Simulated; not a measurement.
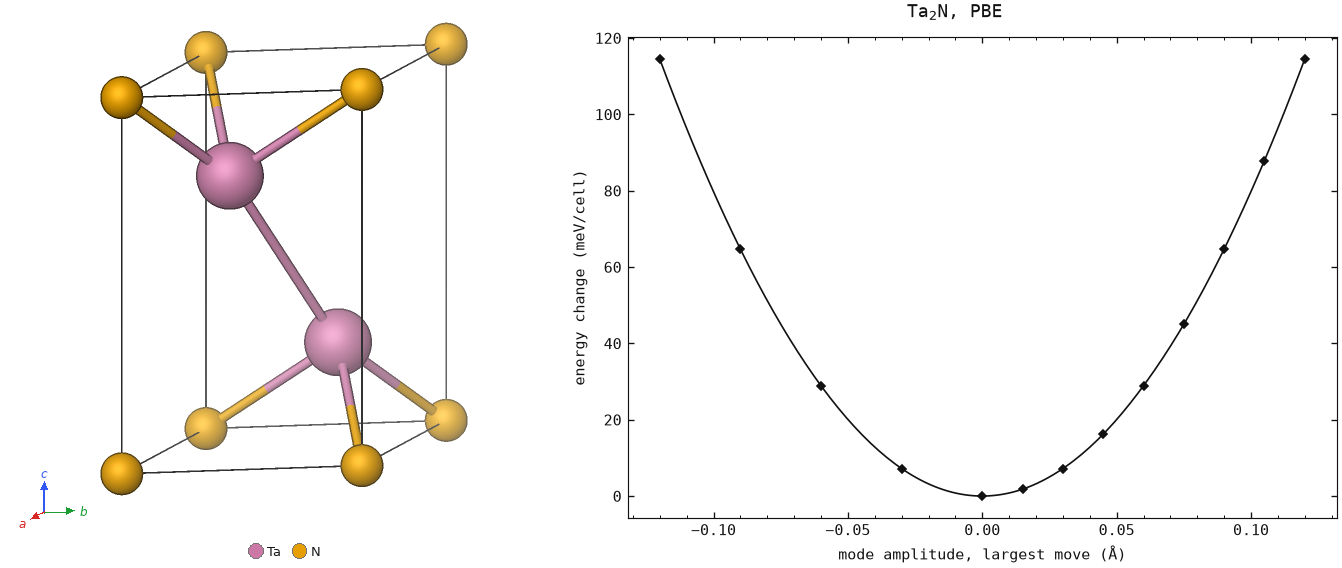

The plot gives the computed energy change against mode amplitude for Ta₂N, space group P-3m1 (No. 164). The cell is drawn beside the plot.

Starting cell:
```
CELL_PARAMETERS angstrom
3.10114 0.00000 0.00000
-1.55057 2.68567 0.00000
0.00000 0.00000 4.88189
ATOMIC_POSITIONS crystal
Ta 0.66667 0.33333 0.74491
Ta 0.33333 0.66667 0.25509
N 0.00000 0.00000 0.00000
```

Displacement pattern for amplitude 1 (x, y, z for each atom, in the order of the cell):
```json
{"atom": "Ta1", "x": "0.00", "y": "0.00", "z": "-0.04"}
{"atom": "Ta2", "x": "0.00", "y": "0.00", "z": "-0.04"}
{"atom": "N3", "x": "0.00", "y": "0.00", "z": "1.00"}
```

Calculation: a normal mode of the cell frozen into a crystal at growing amplitude, by plane-wave density functional theory with PAW datasets, free energies less that of the undisturbed cell, pressure positive in compression; scalar-relativistic. Level: PBE, no spin polarisation.

- wave cutoff: 420 eV
- k mesh: 18×18×10
- occupations: Gaussian
- smearing width: 0.15 eV
- k shift: (0, 0, 0) (mesh steps)
- start: relaxed

The points at mode amplitude −0.09, −0.03, 0.06 and 0.12 follow from computed ones by symmetry.

From this curve and the settings, what does the calculation give for the force along the mode and pressure at the same points?

The force along the mode falls from 1.89 eV/Å at mode amplitude −0.120 Å to −1.89 eV/Å at 0.120 Å, and changes sign near 0.000 Å. The pressure goes from 1.426 GPa at mode amplitude −0.120 Å to 1.426 GPa at 0.120 Å, not monotonically, with a low of 0.008 GPa at 0.000 Å.

```json
{"mode amplitude, largest move (Å)": "-0.120", "force along the mode (eV/Å)": "1.89", "pressure (GPa)": "1.426"}
{"mode amplitude, largest move (Å)": "-0.090", "force along the mode (eV/Å)": "1.43", "pressure (GPa)": "0.809"}
{"mode amplitude, largest move (Å)": "-0.060", "force along the mode (eV/Å)": "0.96", "pressure (GPa)": "0.365"}
{"mode amplitude, largest move (Å)": "-0.030", "force along the mode (eV/Å)": "0.48", "pressure (GPa)": "0.097"}
{"mode amplitude, largest move (Å)": "0.000", "force along the mode (eV/Å)": "0.00", "pressure (GPa)": "0.008"}
{"mode amplitude, largest move (Å)": "0.015", "force along the mode (eV/Å)": "-0.24", "pressure (GPa)": "0.030"}
{"mode amplitude, largest move (Å)": "0.030", "force along the mode (eV/Å)": "-0.48", "pressure (GPa)": "0.097"}
{"mode amplitude, largest move (Å)": "0.045", "force along the mode (eV/Å)": "-0.72", "pressure (GPa)": "0.209"}
{"mode amplitude, largest move (Å)": "0.060", "force along the mode (eV/Å)": "-0.96", "pressure (GPa)": "0.365"}
{"mode amplitude, largest move (Å)": "0.075", "force along the mode (eV/Å)": "-1.20", "pressure (GPa)": "0.565"}
{"mode amplitude, largest move (Å)": "0.090", "force along the mode (eV/Å)": "-1.43", "pressure (GPa)": "0.809"}
{"mode amplitude, largest move (Å)": "0.105", "force along the mode (eV/Å)": "-1.66", "pressure (GPa)": "1.096"}
{"mode amplitude, largest move (Å)": "0.120", "force along the mode (eV/Å)": "-1.89", "pressure (GPa)": "1.426"}
```

Caveats: no spin polarisation, a magnetic state may lie lower.

Time and hardware: 9 of the runs behind this (PBE single point; inputs of 3 atoms) needed 3.3 to 15 s of wall time each (median 3.5 s), on 1 to 2 threads of AMD EPYC 9R45 (Zen 5) or Intel Xeon Platinum 8259CL (Skylake/Cascade Lake). Launch command of the longest: `dft run input.yaml --threads 1 --pin off --max-ram 2560MiB --backend cpu --events-out ev --progress --plain --runs-dir out`. The hosts were shared, and the program was a development build.
